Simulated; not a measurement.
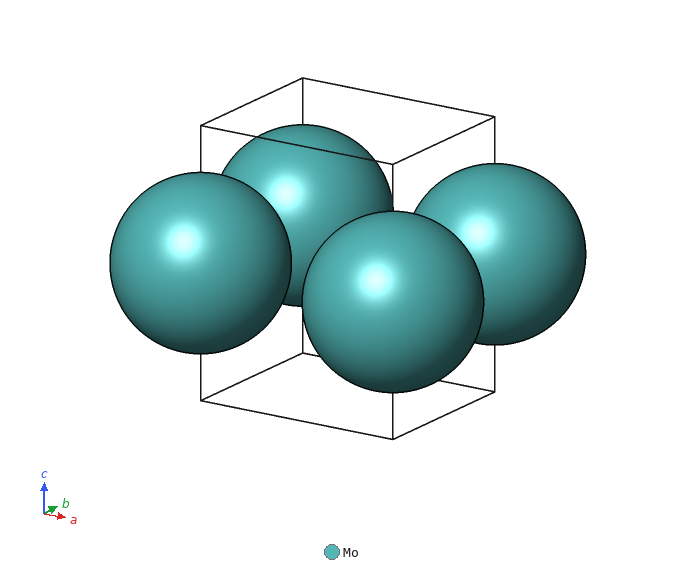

View from a general direction, drawn as a spheres-only model. The simulation cell is drawn as a box.

Input deck:
```yaml
crystal:
  lattice:
    - [2.6534450853, 0.0, 0.0]
    - [-1.3267225426, 2.2979508514, 0.0]
    - [0.0, 0.0, 2.478525279]
  atoms:
    - { symbol: Mo, position: [0.0, 0.0, 0.5] }
basis:
  ecutwfc: 500
kpoints:
  mp_grid: { grid: [18, 18, 18] }
hamiltonian:
  xc: r2scan
scf:
  occupations: { method: gaussian, width: 0.15 }
output:
  forces: true
  stress: true
  eigenvalues: true
```
Run as:
```sh
dft run input.yaml --threads 1 --pin off --max-ram 2560MiB --backend cpu --events-out ev --progress --plain --runs-dir out
```

The numbers come from an electronic-structure code, DFT r2SCAN, scalar-relativistic, plane waves, PAW, using plane-wave cutoff 500 eV, k-points on an 18×18×18 grid, Gaussian smearing of 0.15 eV, no spin polarisation.

### Is it conducting or gapped at this level?

No gap: in this calculation bands cross the Fermi level.

### Under what pressure is the structure?

The computed pressure is 24.9 GPa (compressed: it would expand). The stress isn't hydrostatic: its largest component is 27.3 GPa in size.

It derives from a structure listed in the Materials Project. The cell was then strained or its atoms displaced on purpose. It was run through an electronic-structure code as a DFT input.

At this level of theory the run's own cell isn't at rest (compressed, at 25 GPa), so its distances can differ from those at equilibrium, the more so the softer the solid.

The r2SCAN single point behind this took 16 s (wall time) on one thread of Intel Xeon at 2.5 GHz (Skylake/Cascade Lake), with a peak memory of 0.41 GiB. The host was shared with other jobs. The program was a development build.
